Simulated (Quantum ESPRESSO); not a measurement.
## Single-point calculation of TaN (part 2 of 2)

TaN (P6₃/mmc, 4 atoms in the cell); Kohn-Sham DFT of a periodic cell, PBE, SSSP 1.3 efficiency PBE, no spin polarisation (Quantum ESPRESSO 7.5); cutoff 816.34 eV, 10×10×5 k-mesh, fermi-dirac of 0.05 eV. The structure derives from a Materials Project entry. The volume is scaled by 1.02.

Geometry of the input (Å; fractional positions):
```
2.9411  0.0000  0.0000
-1.4706  2.5471  0.0000
0.0000  0.0000  5.9557
Ta 0.0000  0.0000  0.5000
Ta 0.0000  0.0000  0.0000
N  0.3333  0.6667  0.2500
N  0.6667  0.3333  0.7500
```

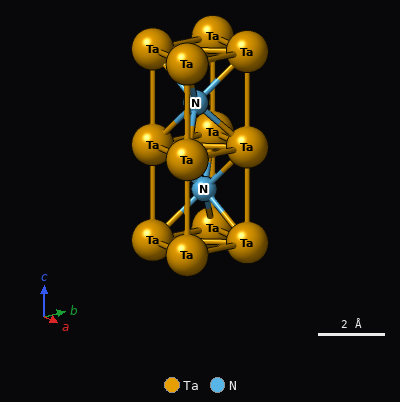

The input geometry (ball-and-stick view of the cell of the calculation, seen slightly off an axis). An atom can appear more than once, as a periodic image.

**Output, continued**
```
   -49.0578 -49.0479 -15.8044 -15.6058 -15.4982 -15.4766 -15.2305 -15.2117
     3.3144   3.7120  12.1537  12.8358  14.7898  14.9858  15.3967  15.9432
    17.8000  18.6439  20.2165  20.5921  20.8231  21.1821  23.0899  23.7501
    24.0271  24.9186

          k = 0.0000 0.3464 0.0000 (  2362 PWs)   bands (ev):

   -49.0461 -49.0142 -15.9483 -15.8378 -15.7357 -15.3213 -15.3198 -15.2564
     3.4577   4.1571  12.3195  12.7226  14.1070  14.1305  14.6315  16.5237
    16.5830  18.5449  20.7831  22.0686  22.6366  22.7279  22.9163  23.5326
    25.1992  26.2968

          k = 0.0000 0.3464 0.0988 (  2365 PWs)   bands (ev):

   -49.0430 -49.0173 -15.8935 -15.8275 -15.7443 -15.3820 -15.3151 -15.2626
     3.5355   4.1033  12.1631  12.7389  13.9571  14.5263  14.7825  16.3466
    16.7069  18.3291  20.8827  21.9163  22.2234  22.4011  23.4116  23.6786
    25.1359  26.0404

          k = 0.0000 0.3464 0.1975 (  2366 PWs)   bands (ev):

   -49.0351 -49.0253 -15.8082 -15.7833 -15.7239 -15.5412 -15.2990 -15.2789
     3.7296   3.9477  12.1495  12.4167  14.3424  14.6444  15.2044  15.7934
    17.2120  17.8295  21.0214  21.4082  21.9189  22.1335  23.8002  24.4395
    24.4889  25.4024

          k = 0.0000 0.4619 0.0000 (  2360 PWs)   bands (ev):

   -49.0274 -48.9960 -16.0790 -15.9588 -15.8834 -15.3770 -15.3089 -15.2839
     3.5358   4.6765  11.3425  12.1955  14.0850  14.3402  14.8542  16.1721
    16.6663  17.8133  22.3386  22.5456  23.4613  23.6846  23.8984  24.1059
    25.9905  26.7248

          k = 0.0000 0.4619 0.0988 (  2363 PWs)   bands (ev):

   -49.0244 -48.9990 -16.0675 -15.9709 -15.8283 -15.3706 -15.3437 -15.3155
     3.6385   4.5613  11.4218  12.4242  13.7015  14.5075  14.8265  16.3524
    16.3869  17.8236  22.4952  22.6231  23.1584  23.6929  24.0010  24.1439
    25.8387  26.4022

          k = 0.0000 0.4619 0.1975 (  2375 PWs)   bands (ev):

   -49.0166 -49.0069 -16.0378 -16.0011 -15.6825 -15.4976 -15.3536 -15.3326
     3.9132   4.2656  11.7855  12.3571  13.6829  14.3384  14.9814  15.6666
    17.0053  17.6096  22.3823  22.6064  23.1142  23.4795  24.4656  24.6360
    25.1713  25.5882

          k = 0.0000-0.5774 0.0000 (  2390 PWs)   bands (ev):

   -49.0203 -48.9891 -16.1672 -16.0423 -15.8601 -15.3982 -15.3288 -15.2701
     3.4993   4.9973  10.7897  12.0514  14.1472  14.2230  15.3510  15.9004
    16.7073  17.4368  22.2662  23.2813  24.1698  24.4534  24.7513  24.8223
    25.4998  26.9147

          k = 0.0000-0.5774 0.0988 (  2378 PWs)   bands (ev):

   -49.0173 -48.9921 -16.1554 -16.0544 -15.8062 -15.3916 -15.3355 -15.3290
     3.6211   4.8243  11.0189  12.2630  13.7619  14.3965  14.8749  16.3357
    16.3572  17.5969  22.7339  23.3094  24.0934  24.1948  24.5318  24.7262
    25.5666  26.4664

          k = 0.0000-0.5774 0.1975 (  2360 PWs)   bands (ev):

   -49.0095 -48.9999 -16.1243 -16.0858 -15.6627 -15.4805 -15.3743 -15.3529
     3.9559   4.4104  11.6386  12.3569  13.4342  14.0979  14.8907  15.6145
    17.0192  17.5661  23.2605  23.3560  23.7372  24.2146  24.7462  24.8486
    25.2970  25.4452

          k = 0.1000 0.1732 0.0000 (  2349 PWs)   bands (ev):

   -49.0747 -49.0423 -16.0400 -15.4467 -15.3750 -15.3697 -15.2415 -15.1811
     2.7035   4.1985  11.3318  14.4290  14.6488  14.7317  15.4142  16.2500
    16.3795  19.3956  20.2330  20.3004  21.0584  21.9249  23.1422  23.9445
    23.9469  24.6655

          k = 0.1000 0.1732 0.0988 (  2357 PWs)   bands (ev):

   -49.0716 -49.0454 -15.9800 -15.4554 -15.4259 -15.3767 -15.2358 -15.1869
     2.8395   4.0452  11.5381  13.9785  14.5542  14.7890  15.4880  16.2415
    17.0202  19.3254  19.7664  20.5614  21.1628  21.5270  23.0942  23.2641
    24.3740  24.9845

          k = 0.1000 0.1732 0.1975 (  2355 PWs)   bands (ev):

   -49.0635 -49.0535 -15.8199 -15.6162 -15.4174 -15.3951 -15.2207 -15.2021
     3.1998   3.6580  12.1136  12.9668  14.8332  14.9595  15.5895  15.8917
    18.3153  19.3139  19.4690  19.6893  21.2190  21.2363  22.9102  23.5669
    23.9190  24.8170

          k = 0.1000 0.2887 0.0000 (  2367 PWs)   bands (ev):

   -49.0540 -49.0220 -15.9729 -15.7107 -15.6154 -15.3354 -15.3234 -15.2577
     3.3268   4.0717  12.2840  13.4363  13.9705  14.0791  14.9893  15.8702
    16.9047  18.9713  20.2945  21.3794  21.9840  22.2484  23.3816  24.0796
    24.9166  25.1210

          k = 0.1000 0.2887 0.0988 (  2357 PWs)   bands (ev):

   -49.0509 -49.0251 -15.9157 -15.7025 -15.6238 -15.3984 -15.3171 -15.2641
     3.4099   4.0135  12.2636  13.1127  14.0769  14.2932  15.1517  15.8423
    17.2050  18.8071  19.9162  21.0076  22.0907  22.5639  23.3023  23.7383
    24.6157  25.7448

          k = 0.1000 0.2887 0.1975 (  2364 PWs)   bands (ev):

   -49.0430 -49.0331 -15.7659 -15.6834 -15.6431 -15.5575 -15.3008 -15.2806
     3.6162   3.8474  12.3352  12.6347  14.3348  14.4467  15.4723  15.7232
    17.8723  18.4244  19.6478  20.1573  22.2371  22.4196  23.3538  23.8036
    24.5638  25.4647

          k = 0.1000 0.4041 0.0000 (  2363 PWs)   bands (ev):

   -49.0332 -49.0017 -15.9666 -15.9017 -15.8524 -15.4050 -15.3349 -15.2947
     3.6640   4.3323  12.0190  12.5610  13.7162  14.2079  14.7682  15.6425
    17.3089  18.3265  21.0006  21.7989  22.9176  23.5995  23.8843  24.2340
    25.7633  25.8349

          k = 0.1000 0.4041 0.0988 (  2362 PWs)   bands (ev):

   -49.0302 -49.0047 -15.9551 -15.8696 -15.8409 -15.3984 -15.3567 -15.3402
     3.7354   4.2788  11.9728  12.7352  13.5202  14.2488  14.9235  15.6024
    17.3657  18.2126  20.7413  21.8916  22.8971  23.6755  23.9243  24.1754
    25.2960  26.2493

          k = 0.1000 0.4041 0.1975 (  2372 PWs)   bands (ev):

   -49.0223 -49.0126 -15.9272 -15.8934 -15.6981 -15.5115 -15.3807 -15.3589
     3.9166   4.1259  12.1170  12.5114  13.7382  14.1497  15.1662  15.4334
    17.5897  17.9364  20.7559  21.2527  23.2145  23.4915  24.0436  24.2688
    25.2655  26.0786

          k = 0.1000 0.5196 0.0000 (  2365 PWs)   bands (ev):

   -49.0203 -48.9891 -16.1166 -15.9951 -15.8605 -15.4551 -15.3815 -15.2701
     3.6178   4.8398  11.1002  12.3097  13.5241  14.8246  14.9626  15.2878
    17.3346  17.7771  21.9751  22.4729  23.5805  24.0836  24.4622  24.8624
    25.8746  26.8745

          k = 0.1000 0.5196 0.0988 (  2372 PWs)   bands (ev):

   -49.0173 -48.9921 -16.1051 -16.0069 -15.8065 -15.4481 -15.3886 -15.3289
     3.7232   4.7090  11.2958  12.5037  13.3778  14.5661  14.8852  15.2647
    17.3634  17.8703  22.0845  22.7139  23.2550  24.1011  24.4713  24.8326
    25.5262  26.8900

          k = 0.1000 0.5196 0.1975 (  2366 PWs)   bands (ev):

   -49.0095 -48.9999 -16.0749 -16.0375 -15.6629 -15.4809 -15.4295 -15.4069
     4.0085   4.3833  11.8415  12.5268  13.3202  13.9956  14.9061  15.1463
    17.5594  17.8391  22.2741  22.6122  23.5069  24.0878  24.1352  24.4932
    25.8199  26.6422

          k = 0.2000 0.3464 0.0000 (  2353 PWs)   bands (ev):

   -49.0354 -49.0038 -15.9120 -15.8871 -15.7805 -15.4511 -15.3778 -15.2989
     3.9346   3.9803  12.4629  13.2337  13.4097  13.6288  14.7304  15.3528
    17.8239  18.8046  20.0740  20.9264  22.9196  23.7291  24.3116  24.6359
    24.8087  25.8081

          k = 0.2000 0.3464 0.0988 (  2366 PWs)   bands (ev):

   -49.0324 -49.0068 -15.8774 -15.8587 -15.7882 -15.4441 -15.3864 -15.3582
     3.9559   3.9911  12.4626  13.0059  13.4522  13.7102  14.8832  15.4371
    17.9765  18.8983  19.3160  21.1496  23.0015  23.7892  24.0920  24.1462
    25.0223  26.2805

          k = 0.2000 0.3464 0.1975 (  2365 PWs)   bands (ev):

   -49.0245 -49.0148 -15.8521 -15.8219 -15.7030 -15.5170 -15.4256 -15.4024
     3.9933   4.0057  12.5014  12.6829  13.5984  13.7230  15.2080  15.4556
    18.2110  18.5597  19.4291  20.3882  23.3508  23.5639  23.9192  23.9397
    25.5206  26.3239

          k = 0.2000 0.4619 0.0000 (  2350 PWs)   bands (ev):

   -49.0203 -48.9891 -16.0080 -15.8941 -15.8617 -15.5731 -15.4911 -15.2702
     3.9133   4.4861  11.7503  12.9739  13.1670  14.1257  14.2176  15.3775
    18.4724  18.5851  20.4829  20.8137  23.7705  23.8788  24.8419  25.0920
    25.4425  26.4602

          k = 0.2000 0.4619 0.0988 (  2362 PWs)   bands (ev):

   -49.0173 -48.9921 -15.9973 -15.9058 -15.8071 -15.5653 -15.4991 -15.3290
     3.9735   4.4389  11.9170  12.9966  13.1412  13.8481  14.3693  15.3206
    18.4135  18.5862  20.2040  21.4669  23.2758  23.8380  24.6134  24.8639
    25.7402  26.7450

          k = 0.2000 0.4619 0.1975 (  2368 PWs)   bands (ev):

   -49.0095 -48.9999 -15.9693 -15.9345 -15.6634 -15.5448 -15.5205 -15.4794
     4.1269   4.3059  12.3459  12.8405  13.1856  13.4603  14.6665  15.0409
    18.3923  18.4742  20.5994  21.3682  23.2771  23.7370  24.1833  24.2582
    26.5363  27.0395

          k = 0.2000 0.5774 0.0000 (  2355 PWs)   bands (ev):

   -49.0145 -48.9834 -16.0497 -15.9335 -15.8421 -15.6237 -15.5378 -15.2591
     3.8923   4.7131  11.4743  12.8260  12.9961  14.0163  14.4838  15.4000
    18.4041  18.4884  21.0472  21.6956  22.6240  24.5511  24.8653  25.0071
    25.7804  26.8144

          k = 0.2000 0.5774 0.0988 (  2361 PWs)   bands (ev):

   -49.0116 -48.9864 -16.0387 -15.9447 -15.7888 -15.6156 -15.5461 -15.3172
     3.9695   4.6339  11.6887  12.8106  13.0701  13.9481  14.3891  15.1543
    18.4376  18.4806  21.3184  21.8417  22.7930  24.0288  24.0964  25.2060
    25.9235  27.0222

          k = 0.2000 0.5774 0.1975 (  2374 PWs)   bands (ev):

   -49.0038 -48.9942 -16.0099 -15.9740 -15.6471 -15.5944 -15.5673 -15.4665
     4.1730   4.4270  12.2179  12.7041  13.2162  13.5873  14.4413  14.7127
    18.4584  18.4598  21.9106  22.1249  23.3177  23.3391  23.3450  24.2169
    26.8273  27.2070

          k = 0.3000 0.5196 0.0000 (  2367 PWs)   bands (ev):

   -49.0123 -48.9813 -15.9515 -15.8426 -15.8359 -15.7617 -15.6665 -15.2550
     4.1749   4.4694  12.0172  12.8243  13.1623  13.3818  13.9117  15.6054
    19.2235  20.0616  20.0787  20.1323  22.2386  24.3079  25.4356  25.5319
    25.5743  26.2998

          k = 0.3000 0.5196 0.0988 (  2366 PWs)   bands (ev):

   -49.0094 -48.9843 -15.9413 -15.8534 -15.7830 -15.7521 -15.6757 -15.3127
     4.2108   4.4501  12.2192  12.7669  13.0242  13.6249  13.8554  15.2978
    19.0618  19.4190  20.4547  21.0340  22.3957  23.7793  24.5276  24.8429
    26.4724  26.8725

          k = 0.3000 0.5196 0.1975 (  2372 PWs)   bands (ev):

   -49.0016 -48.9920 -15.9145 -15.8809 -15.7293 -15.6997 -15.6405 -15.4615
     4.2979   4.3899  12.5186  12.6435  13.2175  13.6605  13.9841  14.5770
    18.9351  19.0404  21.2490  21.8025  22.8505  23.0318  23.6392  23.7671
    27.2328  27.3985

     the Fermi energy is    19.4982 ev

!    total energy              =    -324.42073325 Ry
     estimated scf accuracy    <          7.2E-10 Ry
     smearing contrib. (-TS)   =      -0.00075935 Ry
     internal energy E=F+TS    =    -324.41997389 Ry

     The total energy is F=E-TS. E is the sum of the following terms:
     one-electron contribution =     -16.22903868 Ry
     hartree contribution      =      30.88159225 Ry
     xc contribution           =     -95.52706433 Ry
     ewald contribution        =    -243.54546314 Ry

     convergence has been achieved in  10 iterations

     negative rho (up, down):  2.011E-01 0.000E+00

     Forces acting on atoms (cartesian axes, Ry/au):

     atom    1 type  1   force =     0.00000000    0.00000000    0.00000000
     atom    2 type  1   force =     0.00000000    0.00000000    0.00000000
     atom    3 type  2   force =     0.00000000    0.00000000    0.00000000
     atom    4 type  2   force =    -0.00000000    0.00000000    0.00000000

     Total force =     0.000000     Total SCF correction =     0.000000

     Computing stress (Cartesian axis) and pressure

     negative rho (up, down):  2.011E-01 0.000E+00
          total   stress  (Ry/bohr**3)                   (kbar)     P=      -75.28
  -0.00049478  -0.00000000  -0.00000000          -72.79       -0.00       -0.00
  -0.00000000  -0.00049478   0.00000000           -0.00      -72.79        0.00
  -0.00000000   0.00000000  -0.00054569           -0.00        0.00      -80.27

=------------------------------------------------------------------------------=
   JOB DONE.
=------------------------------------------------------------------------------=
```

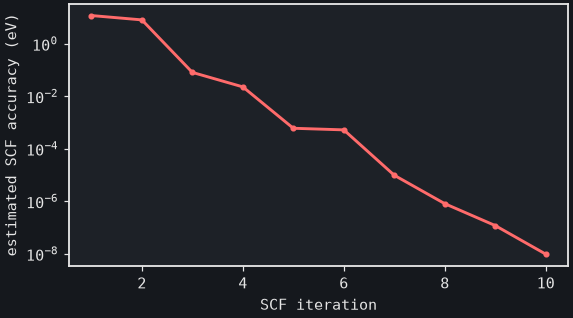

Convergence of the self-consistent field: estimated SCF accuracy against the iteration. The field takes 10 iterations in all.

**Key numbers**

```csv
quantity,value
outcome,converged
space group (tolerance 0.01 Å),P6₃/mmc (194)
electrons treated,36
free energy,−4413.9689 eV
Fermi energy,19.498 eV
gap on the k-point mesh,none (metallic)
pressure,−7.53 GPa
largest force (length of the vector),under 0.001 eV/Å
wall time,43 s
peak memory,0.42 GiB
```

**Remarks**

Notes on the run: negative rho. Spin–orbit coupling is left out, which matters for Ta. The cell is under a tension of 7.5 GPa at this level, so it is not at its volume of zero pressure.

Hardware used: one thread of Intel Xeon Platinum 8488C (Sapphire Rapids). The host was shared with other jobs.
